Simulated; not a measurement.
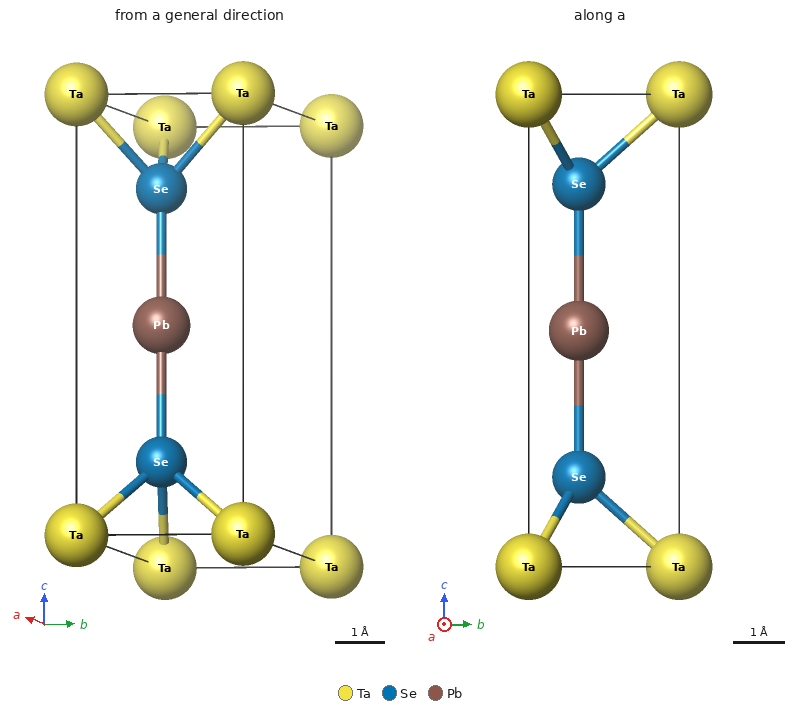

The crystal in a ball-and-stick representation, seen from a general direction and along the a axis. The outline marks the conventional unit cell.

Determine the stoichiometry.

TaPbSe2. The cell holds 1 Ta, 1 Pb, 2 Se, counting shared atoms by their share.

Which of the Bravais lattices applies?

Primitive hexagonal.

Identify the space group.

P-6m2 (No. 187), with Ta on 1a, Se on 2i and Pb on 1f.

Give the coordination environment of Pb.

Each Pb has two Se in a linear arrangement at about 2.9 Å. Some metal-metal contacts may not be counted.

Describe the connectivity.

The bonds build a three-dimensional framework.

The structure is a structure as deposited in the Crystallography Open Database, scaled to 102.0 % of the listed volume; no relaxation was done. The program was used for an electronic-structure calculation on it.

At this level of theory the cell isn't at rest (forces up to 1.8 eV/Å), so its distances can differ from those at equilibrium, the more so the softer the solid.

Time and hardware: the run behind this (4 atoms in its input) took 64 s (wall time) on one thread (processor not recorded). The program was a development build.
